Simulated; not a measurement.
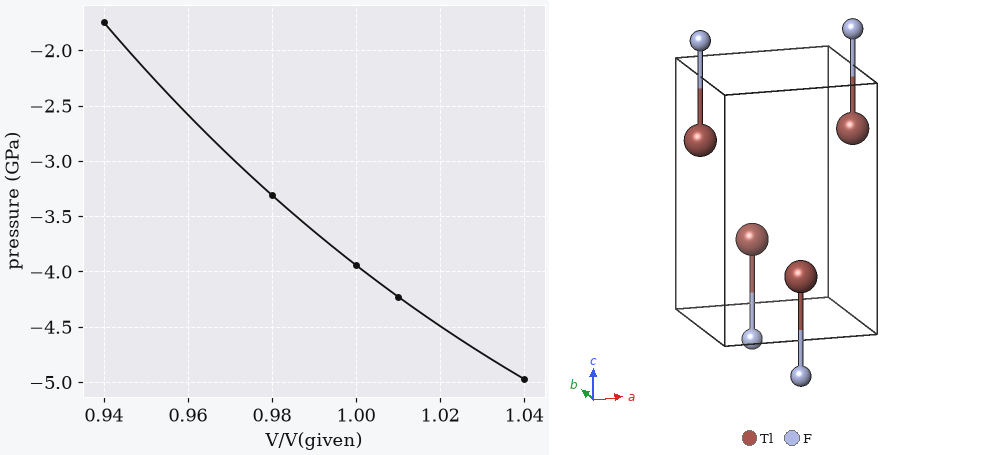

The figure shows the pressure against V/V(given) for TlF, space group P4/nmm (No. 129). The conventional cell is drawn beside the plot.

The given structure:
```yaml
crystal:
  lattice:
    - [3.78283, 0.00000, 0.00000]
    - [0.00000, 3.78283, 0.00000]
    - [0.00000, 0.00000, 6.12312]
  atoms:
    - { symbol: Tl, position: [0.50000, 0.00000, 0.25390] }
    - { symbol: Tl, position: [0.00000, 0.50000, 0.74610] }
    - { symbol: F, position: [0.50000, 0.00000, 0.85740] }
    - { symbol: F, position: [0.00000, 0.50000, 0.14260] }
```

Computed with an electronic-structure code: periodic Kohn-Sham DFT of a crystal at fixed atoms, scaled to the stated factor times the given cell; pressure positive in compression. Level: LDA, no spin-orbit coupling.

method all-electron PAW; relativity scalar; k mesh 7×7×5; occupations Fermi–Dirac; smearing width 0.03 eV; nucleus Gaussian.

V(given) is 21.91 Å³/atom.

From this curve and the settings, what does the calculation give for the largest field gradient Vzz at the same points?

The largest field gradient Vzz rises from −16.313 1e21 V/m² at V/V(given) 0.94 to −13.988 1e21 V/m² at 1.04.

| V/V(given) | largest field gradient Vzz (1e21 V/m²) |
| --- | --- |
| 0.94 | −16.313 |
| 0.98 | −15.307 |
| 1.00 | −14.840 |
| 1.01 | −14.613 |
| 1.04 | −13.988 |

Note: field gradient without spin-orbit coupling on heavy atoms; no spin-orbit coupling on heavy atoms; the volumes run don't bracket the minimum of the energy, so any equilibrium value is extrapolated; shape and atomic fractions are frozen while scaling, which makes layered, chain and framework solids too stiff.

Timing: 5 timed runs behind this (inputs of 4 atoms) needed 12 to 31 s of wall time each (median 13 s), on one thread of Arm Neoverse V1. Launch command: `dft run input.yaml --threads 1 --pin off --max-ram 4096MiB --backend cpu --events-out ev --progress --plain --runs-dir out`. The hosts were shared with other jobs. The program was a development build.
